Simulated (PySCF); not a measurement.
## C: 7 runs along one coordinate

System: C (2 atoms in the cell).
Method: Kohn-Sham DFT of a periodic cell in Gaussian orbitals, LDA, DZVP-MOLOPT-SR/GTH-PBE, no spin polarisation (PySCF 2.14.0).

The 7 runs differ only in the geometry, by an even scaling of the cell at fixed fractional positions. The structure derives from an entry of the Crystallography Open Database.

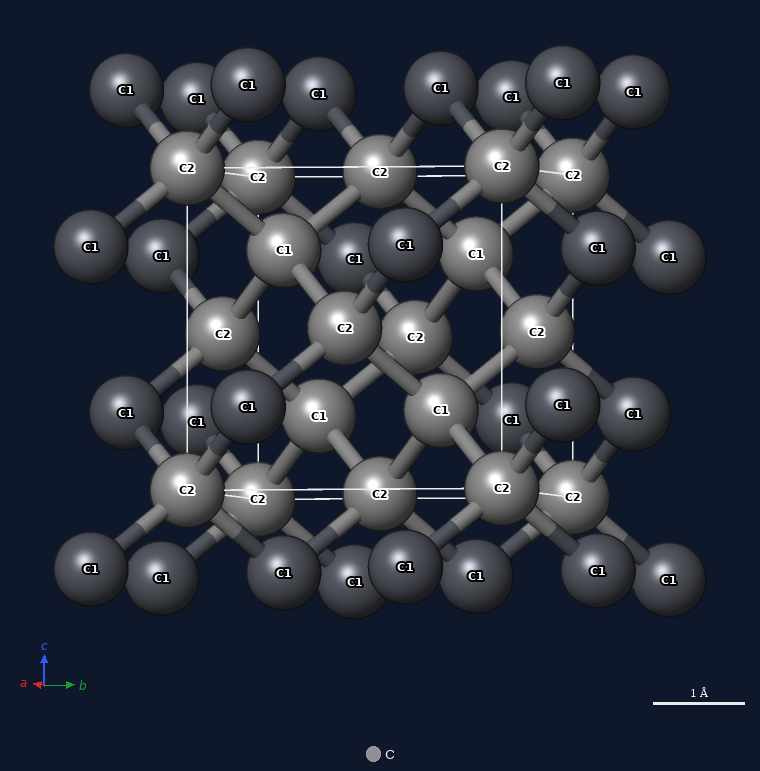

Figure 1. The structure of run 4 (ball-and-stick view of the cell 4 times as large as that of the calculation, set on its symmetry axes, seen at an oblique angle; neighbours outside the cell are drawn fainter; atoms are numbered from 1 in the order of the input). An atom can appear more than once, as a periodic image.

**Input of run 4**
```python
import json
import numpy as np
from pyscf.pbc import gto, scf, dft, df
from pyscf.pbc.tools import pyscf_ase
from ase.spacegroup import crystal

atoms = crystal(['C'], [[0.25, 0.25, 0.25]],
                spacegroup=227, setting=1, cellpar=[3.56674, 3.56674, 3.56674, 90.0, 90.0, 90.0], primitive_cell=True)  # Fd-3m: C 8a
cell = pyscf_ase.cell_from_ase(atoms)
cell.basis = 'DZVP-MOLOPT-SR-GTH-q4'
cell.pseudo = 'GTH-PBE-q4'
cell.ke_cutoff = 168  # hartree
cell.exp_to_discard = 0.02
cell.precision = 1e-08
cell.space_group_symmetry = True
cell.symmorphic = False
cell.max_memory = 5880  # MB
cell.verbose = 4
cell.build()

res = {}
kpts = cell.make_kpts([3, 3, 3], space_group_symmetry=True, time_reversal_symmetry=True)
cell.space_group_symmetry = False  # the mesh holds the operations; no search on the supercells of the integral code
mf = dft.KRKS(cell, kpts, xc='LDA_X,LDA_C_PW')
mf = mf.multigrid_numint()
mf = mf.smearing(sigma=0.00183747, method='fermi')  # hartree
mf.conv_tol = 1e-07
mf.max_cycle = 60

atoms.calc = pyscf_ase.PySCF(method=mf)
print('ASE energy = %.8f eV' % atoms.get_potential_energy())
mf = atoms.calc.method_scan
res.update(converged=bool(mf.converged), e_tot=mf.e_tot, nelec=cell.nelectron, nao=cell.nao, mesh=list(map(int, cell.mesh)), a=cell.lattice_vectors().tolist(), coords=cell.atom_coords().tolist(),
           mo_energy=[np.real(x).tolist() for x in mf.mo_energy], mo_occ=[np.real(x).tolist() for x in mf.mo_occ])
res.update(e_free=mf.e_free, e_zero=mf.e_zero)
res.update(kpts=kpts.kpts_scaled_ibz.tolist(), weights=kpts.weights_ibz.tolist())
res['parts'] = {k: float(np.real(v)) for k, v in mf.scf_summary.items() if np.isscalar(v)}
json.dump(res, open('results.json', 'w'))
if not mf.converged:
    raise SystemExit('SCF not converged')

print('levels (eV)')
for i, kp in enumerate(res['kpts'][:40]):
    print('k %7.4f %7.4f %7.4f  ' % tuple(kp), ' '.join('%.3f' % (x * 27.211386) for x in res['mo_energy'][i][:9]))

mf = mf.to_khf()  # unfold to the whole mesh
kpts = mf.kpts
# Mulliken populations
dm, s = np.asarray(mf.make_rdm1()), np.asarray(mf.get_ovlp())
sites = cell.aoslice_by_atom()[:, 2:]
tot = np.einsum('kij,kji->i', dm, s).real / len(kpts)
res['mulliken'] = [cell.atom_charge(i) - tot[a0:a1].sum() for i, (a0, a1) in enumerate(sites)]
print('Mulliken charges', np.round(res['mulliken'], 5))
res['done'] = True
json.dump(res, open('results.json', 'w'))
```

Command:
```bash
OMP_NUM_THREADS=4 python -u run.py > log
```

Lattice vectors (Å) and fractional positions of run 4:
```
   0.000000    1.783370    1.783370
   1.783370    0.000000    1.783370
   1.783370    1.783370    0.000000
C   0.250000  0.250000  0.250000
C   0.000000  0.000000  0.000000
```

Run 3 has the same physical settings and fractional positions; its lattice vectors (Å) are:
```
   0.000000    1.771401    1.771401
   1.771401    0.000000    1.771401
   1.771401    1.771401    0.000000
```

**Results, with one run withheld**

| run | volume per atom (Å³) | free energy per atom, from the lowest run given (meV) | gap on the mesh (eV) |
| --- | --- | --- | --- |
| 1 | 5.332 | 41.09 | 4.18 |
| 2 | 5.445 | 19.89 | 4.14 |
| 3 | 5.558 | ? | ? |
| 4 | 5.672 | 0.00 | 4.04 |
| 5 | 5.785 | 0.03 | 4.00 |
| 6 | 5.899 | 5.94 | 3.96 |
| 7 | 6.012 | 17.23 | 3.92 |

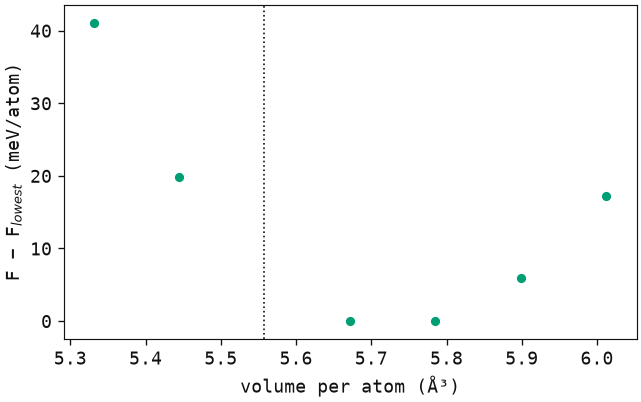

Figure 2. Free energy per atom of the runs given; the dotted line marks run 3.

What should run 3 give?

A cubic polynomial in V^(−2/3) (the Birch–Murnaghan form), fitted to the 6 runs given, misses them by at most 0.03 meV per atom. With x = V^(−2/3) − 0.31404 Å⁻², it reads F = −0.26738 + 598.4 x + 1.8068e+05 x² − 97607 x³ (meV per atom). At run 3 it gives 6.44 meV per atom, and the run itself gives 6.41. The fit has its minimum at 5.727 Å³ per atom, where V d²F/dV² gives 440 GPa: the bulk modulus at this level, since symmetry fixes the shape and the positions. The gap on the mesh goes, without turning, from 4.18 eV in run 1 to 3.92 eV in run 7; run 3 has 4.09 eV. These are gaps of this functional on this mesh, which can miss the band edges; they aren't the measured gap.

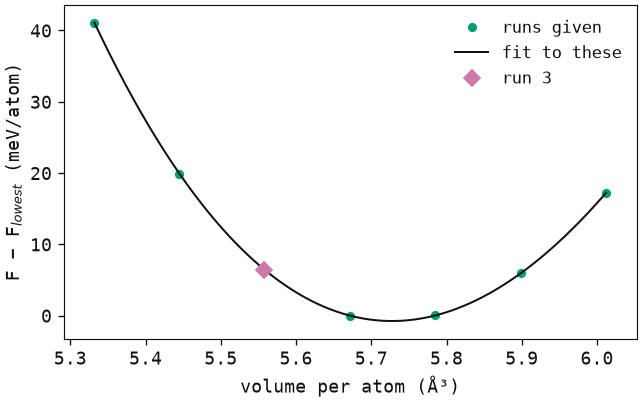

Figure 3. The fit and the withheld run.

**Output, shortened to warnings, some set-up lines, iterations and results (run 3)**
```
k-points in IBZ                         weights
k-points in IBZ                         weights
k-points in IBZ                         weights
[...]
cycle= 1 E= -11.3398188378232  delta_E= -0.24  |g|= 0.161  |ddm|= 15.3
cycle= 2 E= -11.3400560563074  delta_E= -0.000237  |g|= 0.034  |ddm|= 0.297
cycle= 3 E= -11.3400742747794  delta_E= -1.82e-05  |g|= 0.000996  |ddm|= 0.0631
cycle= 4 E= -11.3400742917503  delta_E= -1.7e-08  |g|= 2.66e-06  |ddm|= 0.00182
    sigma = 0.00183747  Optimized mu = 0.594753838748  entropy = 4.66167952836e-15
nelec by numeric integration = 7.999999999999813
    Total E(T) = -11.3400742917504  Free energy = -11.3400742917504  E0 = -11.3400742917504
Extra cycle  E= -11.3400742917504  delta_E= -1.17e-13  |g|= 7.87e-07  |ddm|= 6.39e-06
converged SCF energy = -11.3400742917504
ASE energy = -308.57913905 eV
levels (eV)
k  0.0000  0.0000  0.0000   -7.970 13.885 13.885 13.885 19.444 19.444 19.444 28.367 43.609
k -0.0000 -0.0000  0.3333   -4.954 4.259 11.496 11.496 22.248 22.248 22.695 30.810 38.472
k -0.0000 -0.0000  0.6667   -4.954 4.259 11.496 11.496 22.248 22.248 22.695 30.810 38.472
k  0.0000  0.3333 -0.0000   -4.954 4.259 11.496 11.496 22.248 22.248 22.695 30.810 38.472
k  0.0000  0.3333  0.3333   -3.930 6.623 8.401 8.401 17.974 22.109 28.199 28.199 36.849
k  0.0000  0.3333  0.6667   -0.386 2.744 4.127 9.053 20.206 27.030 28.002 29.530 31.890
k  0.0000  0.6667 -0.0000   -4.954 4.259 11.496 11.496 22.248 22.248 22.695 30.810 38.472
k  0.0000  0.6667  0.3333   -0.386 2.744 4.127 9.053 20.206 27.030 28.002 29.530 31.890
k  0.0000  0.6667  0.6667   -3.930 6.623 8.401 8.401 17.974 22.109 28.199 28.199 36.849
k  0.3333  0.0000  0.0000   -4.954 4.259 11.496 11.496 22.248 22.248 22.695 30.810 38.472
k  0.3333  0.0000  0.3333   -3.930 6.623 8.401 8.401 17.974 22.109 28.199 28.199 36.849
k  0.3333 -0.0000  0.6667   -0.386 2.744 4.127 9.053 20.206 27.030 28.002 29.530 31.890
k  0.3333  0.3333  0.0000   -3.930 6.623 8.401 8.401 17.974 22.109 28.199 28.199 36.849
k  0.3333  0.3333  0.3333   -4.954 4.259 11.496 11.496 22.248 22.248 22.695 30.810 38.472
k  0.3333  0.3333  0.6667   -0.386 2.744 4.127 9.053 20.206 27.030 28.002 29.530 31.890
k  0.3333  0.6667 -0.0000   -0.386 2.744 4.127 9.053 20.206 27.030 28.002 29.530 31.890
k  0.3333  0.6667  0.3333   -0.386 2.744 4.127 9.053 20.206 27.030 28.002 29.530 31.890
k  0.3333  0.6667  0.6667   -0.386 2.744 4.127 9.053 20.206 27.030 28.002 29.530 31.890
k  0.6667  0.0000  0.0000   -4.954 4.259 11.496 11.496 22.248 22.248 22.695 30.810 38.472
k  0.6667  0.0000  0.3333   -0.386 2.744 4.127 9.053 20.206 27.030 28.002 29.530 31.890
k  0.6667  0.0000  0.6667   -3.930 6.623 8.401 8.401 17.974 22.109 28.199 28.199 36.849
k  0.6667  0.3333  0.0000   -0.386 2.744 4.127 9.053 20.206 27.030 28.002 29.530 31.890
k  0.6667  0.3333  0.3333   -0.386 2.744 4.127 9.053 20.206 27.030 28.002 29.530 31.890
k  0.6667  0.3333  0.6667   -0.386 2.744 4.127 9.053 20.206 27.030 28.002 29.530 31.890
k  0.6667  0.6667  0.0000   -3.930 6.623 8.401 8.401 17.974 22.109 28.199 28.199 36.849
k  0.6667  0.6667  0.3333   -0.386 2.744 4.127 9.053 20.206 27.030 28.002 29.530 31.890
[...]
```

Notes: So coarse a mesh can miss the band edges, so the true gap of this method can be much smaller, or zero. The k-point mesh is coarse for a cell of this size, so the results may not be converged.

Run times: 7 timed runs behind this (inputs of 2 atoms) took 4.2 to 5.6 min of wall time each (median 5 min), on 4 threads of Intel Xeon at 2.5 GHz (Skylake/Cascade Lake). The hosts were shared, so the times are rough.
